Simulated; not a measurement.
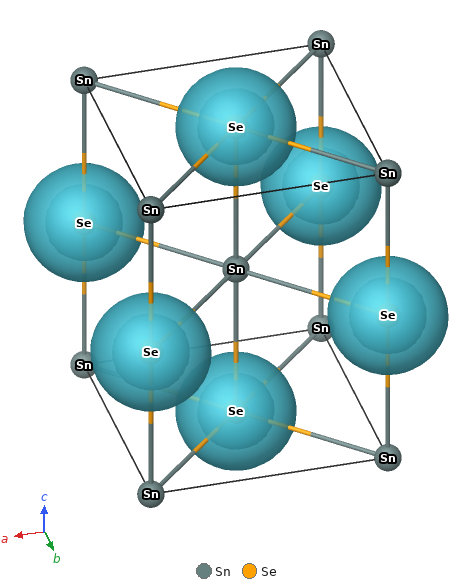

SnSe. Isosurface of the electron localisation function at 0.75 (cyan), seen at an oblique angle. Core shells and regions of very low density are left out. Sticks mark near contacts.

Space group I4/mmm; changed on purpose from its base cell (strain +0.000 along x and y, -0.025 along z, atoms carried along); computed pressure about −2 GPa in this cell.

All numbers below come from DFT LDA, scalar-relativistic, plane waves, PAW.

Core electrons are frozen (PAW), and the valence fields are smoothed inside the atomic spheres.

Input

```
crystal:
  lattice:
    - [0.0, 3.01, 2.93475]
    - [3.01, 0.0, 2.93475]
    - [3.01, 3.01, 0.0]
  atoms:
    - { symbol: Sn, position: [0.0, 0.0, 0.0] }
    - { symbol: Se, position: [0.5, 0.5, 0.5] }
basis:
  ecutwfc: 420
kpoints:
  mp_grid: { grid: [8, 8, 8] }
hamiltonian:
  xc: lda
scf:
  occupations: { method: gaussian, width: 0.05 }
output:
  forces: true
  stress: true
  eigenvalues: true
  write_density: true
  write_potential: true
  elf: true
  volumetric_format: npy
```

Run with:

```sh
dft run input.yaml --threads 1 --pin off --max-ram 2560MiB --backend cpu --events-out ev --progress --plain --runs-dir out
```

Below, planes, directions and counts refer to the conventional cell (a = 4.26 Å, b = 4.26 Å, c = 5.87 Å, α = 90.00°, β = 90.00°, γ = 90.00°).

### Describe the localisation domains.

The ELF exceeds this value in two regions wrapped around Se (the valence shell of each), counted in one cell of 4 atoms. Regions shared between cells count once. Along the contacts the grid gives the following. Sn–Se (2.93 Å): the ELF is about 0.40 at the midpoint. Sn–Se (3.01 Å): the ELF is about 0.40 at the midpoint.

Run time: the LDA single point behind this (2 atoms in its input) took 12 s on one thread of Intel Xeon at 2.5 GHz (Skylake/Cascade Lake), with a peak memory of 0.37 GiB. The host was shared, so the time is rough. The program was a development build.
